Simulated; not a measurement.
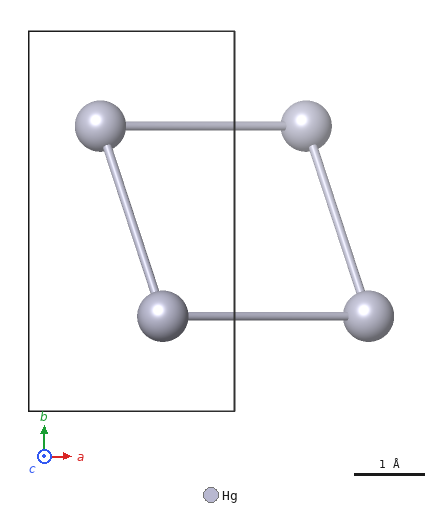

Crystalline Hg (built on the database_11 type), before the relaxation. A ball-and-stick model of the cell of the calculation, repeated 2 × 1 × 1 with one cell outlined, seen along the c axis.

Case: structure listed in a database for this formula (P2_1/m, No. 11).

Level of theory: DFT PBE, scalar-relativistic, plane waves, PAW.

Input
```yaml
crystal:
  lattice:
    - [3.4133030269, 0.0, 0.0]
    - [0.0, 5.49912714, 0.0]
    - [-1.6998547957, 0.0, 3.0241256614]
  atoms:
    - { symbol: Hg, position: [0.65155969, 0.25, 0.80422816] }
    - { symbol: Hg, position: [0.34844031, 0.75, 0.19577184] }
basis:
  ecutwfc: 420
kpoints:
  mp_grid: { grid: [18, 10, 18] }
hamiltonian:
  xc: pbe
scf:
  occupations: { method: gaussian, width: 0.1 }
output:
  forces: true
  stress: true
  eigenvalues: true
relax:
  adjacent_minimum: "off"
  f_tol: 0.01
  max_steps: 80
  cell: { stress_tol: 0.05 }
```

Predict the outcome.

The largest moves relative to the cell, 0.088 Å, are those of Hg1 and Hg2. Hg1 goes along [1 0 2]. The volume changes by +10.4 %, with a 3.413 → 3.598 Å (+5.4 %), b 5.499 → 5.575 Å (+1.4 %), c 3.469 → 3.604 Å (+3.9 %), β 119.3° → 120.0°. Some distances before and after: Hg1–Hg1 3.413 → 3.598 Å, Hg1–Hg2 3.308 → 3.476 Å, Hg1–Hg1 (another image) 3.469 → 3.604 Å, Hg1–Hg2 (another image) 3.443 → 3.479 Å. The space group (tolerance 0.01 Å) goes from P2_1/m (No. 11) to Cmcm (No. 63). The energy falls by 16.6 meV per cell of the calculation in 4 accepted moves (5 points after the start). The largest force component goes from 0.013 to 0.0003 eV/Å. The pressure goes from 0.89 to −0.02 GPa. The SCF was repeated once at an unchanged geometry on a basis and grid sized afresh for the cell, which shifted the energy by 1.2 meV per cell of the calculation at most.

After the run, drawn alike:

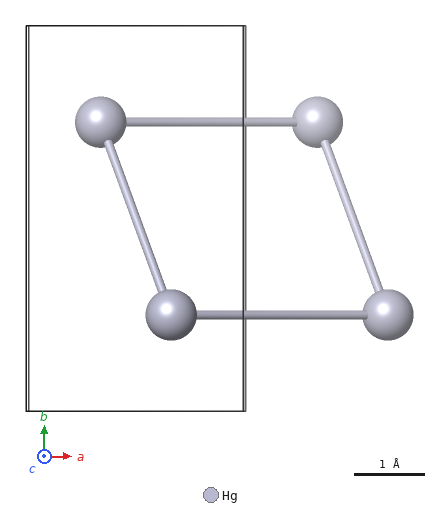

Time and hardware: the PBE cell relaxation behind this (2 atoms in its input) took 2.7 min on one thread (processor not recorded). The program was a development build.
